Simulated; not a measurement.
Run report: NaZr$_{8}$S$_{16}$ (charge +1), nudged elastic band (part 3 of 3)

Continued. System: NaZr$_{8}$S$_{16}$ (defect cell, 25 atoms in the cell, total charge +1). Method: DFT PBE, scalar-relativistic, plane waves, PAW, no spin polarisation; cutoff 420 eV, 2×2×2 k-mesh, Gaussian smearing of 0.02 eV. The structure derives from a Materials Project entry. It belongs to a series of runs on one base structure; here: climbing-image band for the jump of Na by 3.69 A.

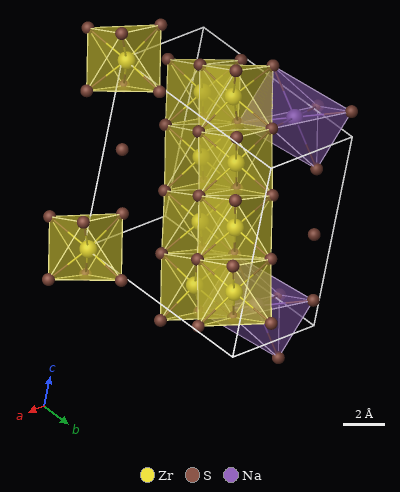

Figure 1. The input geometry (polyhedral view of the cell of the calculation, seen slightly off an axis; polyhedra are completed across the faces of the cell).

### Output, continued
```
  k-point 1: bands = ["-45.2144", "-43.5698", "-43.5649", "-43.5621", "-43.5602", "-43.5460", "-43.5424", "-43.5358", "-43.5329", "-21.6995", "-21.6990", "-21.6884", "-21.6709", "-21.6695", "-21.6175", "-21.6024", "-21.5999", "-21.5919", "-21.5900", "-21.5817", "-21.5811", "-21.5721", "-21.5652", "-21.5625", "-21.5575", "-21.5519", "-21.5502", "-21.5436", "-21.5171", "-21.5144", "-21.4988", "-21.4960", "-21.4796", "-17.1551", "-17.1434", "-17.1425", "-6.9472", "-6.5571", "-6.4898", "-6.2580", "-6.1582", "-6.1492", "-6.0603", "-6.0128", "-6.0006", "-5.9783", "-5.9775", "-5.9239", "-5.8990", "-5.8735", "-5.8103", "-5.7987", "1.3734", "1.4007", "1.5113", "1.5741", "1.7819", "1.8215", "1.9748", "1.9866", "2.0629", "2.1226", "2.2774", "2.3429", "2.3538", "2.3893", "2.4649", "2.5201", "2.7677", "2.8594", "2.8863", "2.9347", "2.9386", "2.9810", "3.0038", "3.0556", "3.0980", "3.1141", "3.1681", "3.2339", "3.2657", "3.3606", "3.3643", "3.4450", "3.5134", "3.7642", "3.7693", "4.0724", "4.0916", "4.2098", "4.2347", "4.2647", "4.3287", "4.3929", "4.5002", "4.5044", "4.7056", "4.7278", "4.9316", "5.0238", "6.6888", "6.8228", "6.8335", "7.0618", "7.0721", "7.0857", "7.4634", "7.5965", "7.6372", "7.9398", "7.9621", "8.0368", "8.1412", "8.1821", "8.4618", "8.4668", "8.5251", "8.6189", "8.6932", "8.7937", "8.8089", "8.8272", "8.8568", "8.9586", "9.6788"]
  k-point 2: bands = ["-45.2144", "-43.5701", "-43.5644", "-43.5621", "-43.5605", "-43.5460", "-43.5424", "-43.5360", "-43.5327", "-21.7097", "-21.6975", "-21.6939", "-21.6550", "-21.6376", "-21.6290", "-21.6200", "-21.6108", "-21.6031", "-21.5942", "-21.5895", "-21.5828", "-21.5664", "-21.5645", "-21.5590", "-21.5501", "-21.5483", "-21.5365", "-21.5294", "-21.5237", "-21.5126", "-21.5117", "-21.4975", "-21.4782", "-17.1551", "-17.1434", "-17.1425", "-6.9589", "-6.4898", "-6.4334", "-6.2891", "-6.2294", "-6.1982", "-6.1394", "-6.0198", "-5.9869", "-5.9804", "-5.9519", "-5.9218", "-5.8930", "-5.8393", "-5.8097", "-5.7522", "1.2753", "1.3643", "1.3940", "1.6857", "1.9474", "1.9745", "2.0492", "2.0797", "2.1396", "2.1867", "2.2864", "2.3070", "2.3569", "2.3980", "2.4437", "2.4684", "2.5043", "2.6863", "2.7115", "2.7715", "2.8007", "2.9384", "2.9768", "3.0578", "3.1356", "3.1872", "3.2728", "3.3038", "3.3357", "3.3865", "3.4915", "3.5299", "3.6886", "3.8028", "3.8262", "3.9817", "4.0193", "4.1120", "4.1265", "4.1927", "4.2331", "4.3491", "4.5746", "4.6721", "4.7118", "4.8083", "4.8679", "4.9685", "6.6993", "6.7529", "6.9820", "7.1828", "7.2244", "7.2950", "7.3798", "7.4421", "7.6702", "7.7221", "7.7966", "7.8654", "8.1102", "8.3956", "8.4850", "8.5218", "8.5796", "8.6789", "8.6894", "8.7474", "8.8110", "8.8631", "8.9057", "8.9988", "9.8101"]
  k-point 3: bands = ["-45.2144", "-43.5701", "-43.5644", "-43.5621", "-43.5605", "-43.5460", "-43.5424", "-43.5360", "-43.5327", "-21.7097", "-21.6975", "-21.6939", "-21.6550", "-21.6376", "-21.6290", "-21.6200", "-21.6108", "-21.6031", "-21.5942", "-21.5895", "-21.5828", "-21.5664", "-21.5645", "-21.5590", "-21.5501", "-21.5483", "-21.5365", "-21.5294", "-21.5237", "-21.5126", "-21.5117", "-21.4975", "-21.4782", "-17.1551", "-17.1434", "-17.1425", "-6.9588", "-6.4897", "-6.4333", "-6.2893", "-6.2308", "-6.1971", "-6.1397", "-6.0192", "-5.9874", "-5.9799", "-5.9521", "-5.9219", "-5.8930", "-5.8404", "-5.8086", "-5.7520", "1.2755", "1.3633", "1.3942", "1.6873", "1.9450", "1.9751", "2.0484", "2.0794", "2.1422", "2.1894", "2.2867", "2.3071", "2.3526", "2.3958", "2.4433", "2.4715", "2.5050", "2.6852", "2.7136", "2.7714", "2.7980", "2.9386", "2.9774", "3.0591", "3.1342", "3.1874", "3.2715", "3.3074", "3.3329", "3.3873", "3.4907", "3.5298", "3.6884", "3.8038", "3.8253", "3.9797", "4.0193", "4.1120", "4.1271", "4.1933", "4.2329", "4.3521", "4.5755", "4.6734", "4.7083", "4.8082", "4.8665", "4.9712", "6.6995", "6.7518", "6.9815", "7.1822", "7.2258", "7.2966", "7.3781", "7.4399", "7.6706", "7.7224", "7.8026", "7.8605", "8.1103", "8.3948", "8.4840", "8.5243", "8.5800", "8.6737", "8.6956", "8.7464", "8.8131", "8.8637", "8.9024", "8.9990", "9.8122"]
this run last wrote the band of iteration 39 to [file]; this run last wrote the band within `neb.f_tol` of iteration 29 to [file]
--- NEB band (5 images, 39 band iterations, 912 SCF iterations) ---
  forward barrier  = 0.315755 eV
  backward barrier = 0.315755 eV
  lagrangian_above_aufbau_ev (what the smearing adds, to first order; not taken off the barriers): saddle image +0.000000 eV, end points +0.000000 and +0.000000 eV
  climbing image's point = of an order that was not read
  energies are F+E_penalty+E_count in eV, relative to image 0
  image     s (Å)  Δ vs image 0  max|band force component| (eV/Å)
      0    0.0000      0.000000                                 —
      1    1.1682      0.296380                          6.243e-3
  *   2    2.3363      0.315755                          3.139e-2
      3    3.4741      0.285324                          4.568e-3
      4    4.6118     -0.000000                                 —
  climbing-image geometry (image 2):
  cell:  # Å, volume = 635.8533 Å³
    - [-1.0e-10, -6.3829682949, 6.757906724]
    - [-1.0e-10, -6.3829682949, -6.757906724]
    - [7.3704169266, 6.3829682948, 0.0]
  atoms:
    - { symbol: Zr, position: [0.86541719204023, 0.8873122136690821, 0.24986930522039244] }
    - { symbol: Zr, position: [0.5203840850827965, 0.48536014053697246, 0.9955045484192039] }
    - { symbol: Zr, position: [0.7744366250198065, 0.7400518016177784, 0.5043934162527368] }
    - { symbol: Zr, position: [0.3907988350817285, 0.3661491988301685, 0.24962890613020158] }
    - { symbol: Zr, position: [-0.009646355141069384, 0.014651954999434884, -0.0026397689990910185] }
    - { symbol: Zr, position: [0.6255869392460249, 0.6283280976162178, 0.747938324853116] }
    - { symbol: Zr, position: [0.2413422230638302, 0.2685236146300583, 0.5021267788398561] }
    - { symbol: Zr, position: [0.1252044320121366, 0.13264645434197908, 0.751952510942443] }
    - { symbol: S, position: [0.3145687850843804, 0.5295936677258042, 0.4922765765597504] }
    - { symbol: S, position: [0.9273349262288916, 0.16014120725747383, 0.24927051880339118] }
    - { symbol: S, position: [0.19688826908494694, 0.4100513070595019, 0.7632996650054713] }
    - { symbol: S, position: [0.8094990325636597, 0.02145475926084467, 0.5039668347083531] }
    - { symbol: S, position: [0.46015363766977424, 0.6355577025186551, 0.24930618164025523] }
    - { symbol: S, position: [0.07149294253829791, 0.2873082763197675, 0.008455924592656167] }
    - { symbol: S, position: [0.6839279227383193, 0.8952708702930243, 0.7367812754407613] }
    - { symbol: S, position: [0.5562160609110048, 0.7664340831769706, -0.005288519153655875] }
    - { symbol: S, position: [0.8339260623073808, 0.6067129130025866, 0.24996174014218495] }
    - { symbol: S, position: [0.44504203247861535, 0.2158518568175603, 0.9931481444864415] }
    - { symbol: S, position: [0.7022482556173949, 0.471712738515795, 0.5052916948451872] }
    - { symbol: S, position: [0.3090155849507488, 0.1024877632085016, 0.2501768492490891] }
    - { symbol: S, position: [0.9382084935650947, 0.7379982227463653, 0.0008659933716087088] }
    - { symbol: S, position: [0.5630683137501266, 0.34645215903720283, 0.7337718612900869] }
    - { symbol: S, position: [0.1863955121376047, 0.988967760351807, 0.5005865169819579] }
    - { symbol: S, position: [0.07917805295041402, 0.8632854346421597, 0.7649296427608966] }
    - { symbol: Na, position: [0.26329444971785976, 0.8138838282242868, 0.25423168731670653] }
```

### The last band as extended XYZ (Å, eV, eV/Å)
```
25
Lattice="-0.0000 -6.3830 6.7579 -0.0000 -6.3830 -6.7579 7.3704 6.3830 0.0000" Properties=species:S:1:pos:R:3:forces:R:3 image=0 energy=-49435.98614
Zr    1.8646   -9.5746   -0.0013   -0.0038   0.0001  -0.0002
Zr    7.3704   -0.0055    0.2487   -0.0002   0.0071  -0.0031
Zr    3.6852   -6.3830   -0.0002    0.0009  -0.0017   0.0003
Zr    1.8452   -3.1917   -0.0004    0.0071   0.0008   0.0015
Zr    0.0000    0.0047   -0.2505   -0.0003  -0.0040   0.0042
Zr    5.5056   -3.1916   -0.0012    0.0045  -0.0001  -0.0002
Zr    3.6852    0.0000    0.0002   -0.0014  -0.0011   0.0005
Zr    5.5251    3.1912   -0.0003   -0.0073   0.0010   0.0014
S     3.6775   -2.1223   -1.4459   -0.0038  -0.0032  -0.0007
S     1.8999   -5.2867    5.2440   -0.0015  -0.0016   0.0000
S     5.5819    1.0309   -1.3864    0.0032  -0.0005  -0.0005
S     3.6930   -2.1225    5.3118    0.0035  -0.0028  -0.0005
S     1.7882   -5.3521   -1.3865   -0.0027   0.0000  -0.0003
S    -0.0001   -2.1918   -1.5127    0.0002   0.0058   0.0002
S     5.4705   -5.2867   -1.5140    0.0016  -0.0014  -0.0001
S     0.0000   -8.4587   -1.3798   -0.0003  -0.0034   0.0005
S     1.8995   -7.4800    1.5125   -0.0013   0.0018  -0.0002
S     7.3704    2.1907    1.5118    0.0002  -0.0050  -0.0011
S     3.6781   -4.2604    1.4452   -0.0049   0.0026  -0.0005
S     1.7875   -1.0310    1.3857   -0.0008  -0.0005  -0.0009
S     0.0000  -10.6901    1.3772   -0.0005   0.0031   0.0014
S     5.4709   -1.0970    1.5126    0.0012   0.0017  -0.0001
S     3.6922   -4.2602   -5.3126    0.0048   0.0020  -0.0006
S     5.5826   -1.0310   -5.3722    0.0014  -0.0002  -0.0010
Na   -0.0004   -6.3814   -3.3797    0.0001  -0.0005   0.0001
25
Lattice="-0.0000 -6.3830 6.7579 -0.0000 -6.3830 -6.7579 7.3704 6.3830 0.0000" Properties=species:S:1:pos:R:3:forces:R:3 image=1 energy=-49435.68976
Zr    1.8624   -9.5876   -0.1170    0.0166  -0.0013   0.0067
Zr    7.3535   -0.0430    0.2376    0.0190   0.0054   0.0025
Zr    3.7148   -6.4250    0.2233    0.0099   0.0066  -0.0015
Zr    1.8415   -3.2168    0.1330    0.0100   0.0058  -0.0049
Zr   -0.0206   -0.0300   -0.2421    0.0074   0.0053  -0.0186
Zr    5.5028   -3.2010   -0.0898    0.0068   0.0073  -0.0189
Zr    3.7042   -0.0190   -0.1428    0.0097   0.0085   0.0099
Zr    5.5216    3.1630    0.0204    0.0042   0.0040   0.0132
S     3.6161   -2.1953   -1.4732    0.0075   0.0134  -0.0055
S     1.8578   -5.3223    5.1761    0.0153   0.0082  -0.0026
S     5.6341    1.0312   -1.4282    0.0120   0.0089   0.0025
S     3.7272   -2.0789    5.3489    0.0134   0.0036   0.0064
S     1.8818   -5.3684   -1.2130    0.0237   0.0101  -0.0073
S     0.0280   -2.2424   -1.4632    0.0011  -0.0018  -0.0019
S     5.4210   -5.3640   -1.4676    0.0074   0.0036  -0.0107
S    -0.0097   -8.4393   -1.4412    0.0167   0.0104  -0.0066
S     1.8503   -7.5703    1.5391    0.0123   0.0090   0.0013
S     7.3396    2.1355    1.5572    0.0150   0.0045   0.0025
S     3.7356   -4.2326    1.5237    0.0128   0.0090  -0.0093
S     1.8393   -1.0138    1.3638    0.0091   0.0049  -0.0095
S    -0.0150  -10.6594    1.2960    0.0048   0.0095  -0.0162
S     5.4296   -1.1171    1.4484    0.0153   0.0021  -0.0043
S     3.6494   -4.3138   -5.3781   -0.0007  -0.0017   0.0127
S     5.6592   -1.0825   -5.2976    0.0161   0.0144   0.0007
Na    0.8700   -5.7882   -3.5074   -0.2654  -0.1496   0.0594
25
Lattice="-0.0000 -6.3830 6.7579 -0.0000 -6.3830 -6.7579 7.3704 6.3830 0.0000" Properties=species:S:1:pos:R:3:forces:R:3 image=3 energy=-49435.70081
Zr    1.8211   -9.5878   -0.1167   -0.0153  -0.0002   0.0069
Zr    7.3399   -0.0414    0.2206   -0.0054   0.0063  -0.0038
Zr    3.6998   -6.4253    0.2368   -0.0155   0.0062   0.0020
Zr    1.8423   -3.2162    0.1323   -0.0100   0.0062  -0.0056
Zr   -0.0197   -0.0189   -0.1379   -0.0139   0.0086   0.0094
Zr    5.5328   -3.2193    0.0260   -0.0050   0.0016   0.0106
Zr    3.7043   -0.0298   -0.2444   -0.0112   0.0068  -0.0167
Zr    5.5518    3.1819   -0.0953   -0.0092   0.0094  -0.0162
S     3.6576   -2.2437   -1.4621   -0.0016   0.0002  -0.0025
S     1.8245   -5.3225    5.1766   -0.0150   0.0087  -0.0022
S     5.6335    1.0178   -1.4711   -0.0094   0.0065  -0.0092
S     3.6921   -2.0553    5.3142   -0.0172   0.0099  -0.0034
S     1.8019   -5.3674   -1.2167   -0.0195   0.0109  -0.0099
S     0.0694   -2.1926   -1.4740   -0.0090   0.0128  -0.0038
S     5.4217   -5.3499   -1.4253   -0.0138   0.0068   0.0007
S    -0.0449   -8.4631   -1.4075   -0.0134   0.0040   0.0031
S     1.8331   -7.5694    1.5382   -0.0131   0.0095   0.0010
S     7.3174    2.1509    1.5206   -0.0123   0.0095  -0.0077
S     3.7127   -4.2481    1.5589   -0.0146   0.0047   0.0000
S     1.8468   -1.0129    1.3654   -0.0109   0.0058  -0.0089
S     0.0356  -10.6960    1.3830   -0.0007  -0.0014   0.0090
S     5.3949   -1.0791    1.4613   -0.0145   0.0122  -0.0011
S     3.6999   -4.2758   -5.4647   -0.0080   0.0099  -0.0128
S     5.6228   -1.1195   -5.3107   -0.0147   0.0049  -0.0040
Na    2.8455   -5.7977   -3.5013    0.2731  -0.1599   0.0650
25
Lattice="-0.0000 -6.3830 6.7579 -0.0000 -6.3830 -6.7579 7.3704 6.3830 0.0000" Properties=species:S:1:pos:R:3:forces:R:3 image=4 energy=-49435.98614
Zr    1.8204   -9.5746   -0.0012    0.0045  -0.0001  -0.0002
Zr    7.3704    0.0000    0.0002   -0.0014  -0.0011   0.0005
Zr    3.6852   -6.3885    0.2487   -0.0002   0.0071  -0.0031
Zr    1.8399   -3.1917   -0.0003   -0.0073   0.0010   0.0014
Zr    0.0000    0.0000   -0.0002    0.0009  -0.0017   0.0003
Zr    5.5304   -3.1917   -0.0004    0.0071   0.0008   0.0015
Zr    3.6852    0.0047   -0.2505   -0.0003  -0.0040   0.0042
Zr    5.5498    3.1913   -0.0013   -0.0038   0.0001  -0.0002
S     3.6851   -2.1918   -1.5127    0.0002   0.0058   0.0002
S     1.7853   -5.2867    5.2440    0.0016  -0.0014  -0.0001
S     5.5851    1.0962   -1.5139   -0.0015  -0.0016   0.0000
S     3.6852   -2.0757    5.3781   -0.0003  -0.0034   0.0005
S     1.8967   -5.3521   -1.3864    0.0032  -0.0005  -0.0005
S     0.0078   -2.1225   -1.4461    0.0035  -0.0028  -0.0005
S     5.4734   -5.3521   -1.3865   -0.0027   0.0000  -0.0003
S    -0.0078   -8.5053   -1.4459   -0.0038  -0.0032  -0.0007
S     1.7857   -7.4800    1.5126    0.0012   0.0017  -0.0001
S     7.3774    2.1228    1.4453    0.0048   0.0020  -0.0006
S     3.6852   -4.1923    1.5118    0.0002  -0.0050  -0.0011
S     1.8974   -1.0310    1.3857    0.0014  -0.0002  -0.0010
S    -0.0071  -10.6433    1.4452   -0.0049   0.0026  -0.0005
S     5.4728   -1.0310    1.3857   -0.0008  -0.0005  -0.0009
S     3.6852   -4.3072   -5.3807   -0.0005   0.0031   0.0014
S     5.5847   -1.0970   -5.2454   -0.0013   0.0018  -0.0002
Na    3.6848   -6.3814   -3.3797    0.0001  -0.0005   0.0001
```

Cost: a run of the PBE path search behind this (25 atoms in its input) took 20 min of wall time on 4 threads of Intel Xeon Platinum 8259CL (Skylake/Cascade Lake), with a peak memory of 2.6 GiB. Command: `dft run input.yaml --threads 4 --pin off --max-ram 8192MiB --backend cpu --events-out ev --progress --plain --runs-dir out`. The host was shared, so the time is rough. The program was a development build.
